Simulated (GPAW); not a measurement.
This input was run:

```python
from ase import Atoms
from ase.dft.bandgap import bandgap
from ase.io import write
from ase.units import GPa
from gpaw import GPAW, PW, setup_paths

setup_paths.insert(0, '.')

atoms = Atoms(['S', 'O', 'C'],
              cell=[[2.600716, -3.627861, 0.0],
                    [2.600716, 3.627861, 0.0],
                    [-0.93099, 0.0, 4.141623]],
              scaled_positions=[[0.311682, 0.311682, 0.998505],
                                [0.783742, 0.783742, 0.436429],
                                [0.580387, 0.580387, 0.248345]],
              pbc=True)

calc = GPAW(mode=PW(800),
            xc='PBEsol',
            kpts={'size': (4, 4, 4), 'gamma': True},
            occupations={'name': 'fermi-dirac', 'width': 0.05},
            nbands=17,
            convergence={'density': 1e-05, 'energy': 1e-05},
            maxiter=150,
            txt='gpaw.txt')
atoms.calc = calc
energy = atoms.get_potential_energy()
forces = atoms.get_forces()
stress = atoms.get_stress()
calc.write('gs.gpw')
write('result.traj', atoms)
print(f'Energy: {energy:.6f} eV')
print('Forces (eV/A):')
print(forces.round(4))
print('Stress (GPa):', (stress / GPa).round(3))
print('Fermi level:', round(calc.get_fermi_level(), 4), 'eV')
print(f'Gap: {bandgap(calc)[0]:.4f} eV, direct: {bandgap(calc, direct=True)[0]:.4f} eV')

path = atoms.cell.bandpath('GYFHZIF1,H1Y1XGN,MG', npoints=60, eps=1e-4)
bs_calc = calc.fixed_density(kpts=path, symmetry='off', nbands=31,
                             convergence={'bands': 'CBM+6.0', 'eigenstates': 1e-6}, txt='bands.txt')
bs = bs_calc.band_structure()
bs.write('bs.json')
print(f'Gap on the path: {bandgap(bs_calc)[0]:.4f} eV')
```

System: CSO, space group Cm (No. 8), 3 atoms in the primitive cell.

Level of theory: PBEsol, PAW data sets generated in the run's folder for this functional, no spin polarisation, no spin-orbit coupling, 4×4×4 k mesh, 800 eV cutoff, Fermi-Dirac smearing of 0.05 eV; code GPAW 26.7.0.

What does the calculation give for the electronic structure? The path is Γ–Y|F–H–Z–I|F1|H1|Y1–X–Γ–N|M–Γ.

The material is gapped. The gap along this path is 4.89 eV and indirect, from the valence-band top at M to the conduction-band bottom between Γ and Y; the smallest direct gap is 4.98 eV, between Γ and N. At X the lowest conduction band lies only 0.03 eV higher. At Z the top valence band lies only 0.02 eV lower. The top valence level at M is a single band, not degenerate (spin aside). The top valence band spans 0.5 eV and the lowest conduction band 0.7 eV. The direct gaps are 5.24 eV at H, 5.11 eV at X and 5.02 eV at Γ.

LDA, GGA and most meta-GGA functionals understate gaps. The cell comes from a database of computed structures, and whether it is the stable form of this composition wasn't checked. In reduced coordinates of the cell that was run, Y is (0.378, 0.378, −0.546), F is (0.436, 0.436, −0.477), H is (0.321, 0.321, 0.385), Z is (0, 0, 0.5), I is (0.5, −0.5, 0.5), F1 is (0.564, −0.436, 0.477), H1 is (0.679, −0.321, −0.385), Y1 is (0.622, −0.378, −0.454), X is (0.5, −0.5, 0), N is (0.5, 0, −0.5) and M is (0.5, 0, 0).

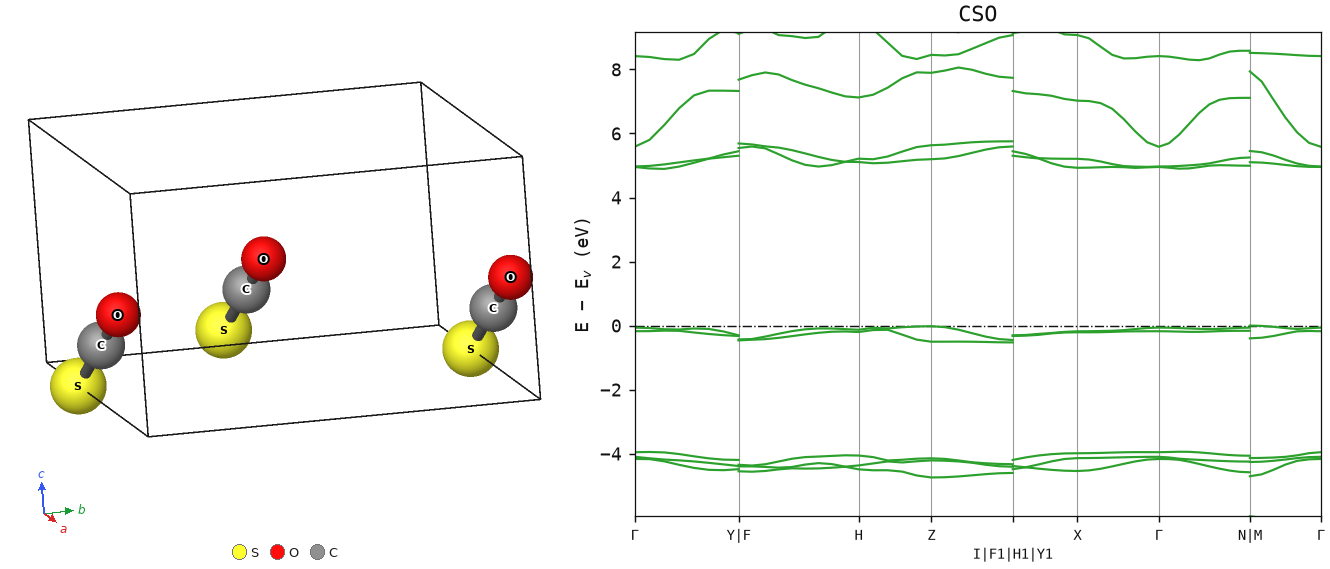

Band structure, beside the structure. Energies are counted from the top of the valence band.

Timing: the PBEsol band structure behind this (3 atoms in its input) took 35 s of wall time on one thread of AMD EPYC 9R45 (Zen 5). The host was shared with other jobs, which can slow a run.
